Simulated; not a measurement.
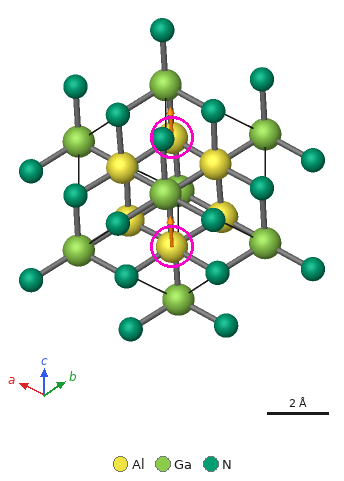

A crystal of Al$_{3}$GaN$_{4}$ (P-43m): Al1 (one in each cell of 8 atoms) is moved towards the nearest copy of atom 5 (N) at 1.892 Å, all else fixed. The picture shows the reference cell. The orange arrows give the direction of positive displacement. The ringed atoms are those of the scanned coordinate. A ball-and-stick model of the cell of the calculation, seen from a free direction.

Method: DFT r2SCAN, scalar-relativistic, plane waves, PAW. Settings: plane-wave cutoff 500 eV; k-point mesh 6 × 6 × 6; occupations gaussian; smearing width 0.05 eV; no spin polarisation. Energies (free energies at the smearing named) are counted from the cell as listed in its source, which wasn't relaxed.

The input:
```yaml
crystal:
  lattice:
    - [4.40143853, 0.0, 0.0]
    - [0.0, 4.40143853, 0.0]
    - [0.0, 0.0, 4.40143853]
  atoms:
    - { symbol: Al, position: [0.5, 0.5, 0.0] }
    - { symbol: Al, position: [0.5, 0.0, 0.5] }
    - { symbol: Al, position: [0.0, 0.5, 0.5] }
    - { symbol: Ga, position: [0.0, 0.0, 0.0] }
    - { symbol: "N", position: [0.74416343, 0.74416343, 0.25583657] }
    - { symbol: "N", position: [0.74416343, 0.25583657, 0.74416343] }
    - { symbol: "N", position: [0.25583657, 0.74416343, 0.74416343] }
    - { symbol: "N", position: [0.25583657, 0.25583657, 0.25583657] }
basis:
  ecutwfc: 500
kpoints:
  mp_grid: { grid: [6, 6, 6] }
hamiltonian:
  xc: r2scan
scf:
  occupations: { method: gaussian, width: 0.05 }
output:
  forces: true
  stress: true
  eigenvalues: true
  write_density: true
  write_potential: true
  elf: true
  volumetric_format: npy
```

Run as
```bash
dft run input.yaml --threads 2 --pin off --max-ram 5120MiB --backend cpu --events-out ev --progress --plain --runs-dir out
```

**Predict the energy profile (the displacement: −0.10, −0.08, −0.06, −0.04, −0.02, 0.00, 0.04, 0.06, 0.08, 0.10 Å).**

| displacement (Å) | ΔE (meV/cell) |
| --- | --- |
| −0.10 | 97.1 |
| −0.08 | 63.4 |
| −0.06 | 36.3 |
| −0.04 | 16.5 |
| −0.02 | 4.2 |
| 0.00 | 0.0 |
| 0.04 | 17.9 |
| 0.06 | 41.0 |
| 0.08 | 74.5 |
| 0.10 | 119.1 |

Of the computed points the lowest is at the displacement 0.00 Å, 0.0 meV/cell. The end points stand at 97.1 meV/cell (−0.10 Å) and 119.1 meV/cell (0.10 Å). The curvature at zero is about 21 eV/Å². The well is lopsided: at ±0.10 Å the energy is 1.2 times higher on the positive side. At the highest point the shortest interatomic distance is 1.79 Å, against 1.89 Å in the reference. The distortion takes the space group from P-43m to Cm.

Time and hardware: 10 of the runs behind this (r2SCAN single point; inputs of 8 atoms) took 8.7 to 17 s of wall time each (median 8.8 s), on 2 threads of AMD EPYC 9R45 (Zen 5) or Intel Xeon at 2.5 GHz (Skylake/Cascade Lake). The hosts were shared, and the program was a development build.
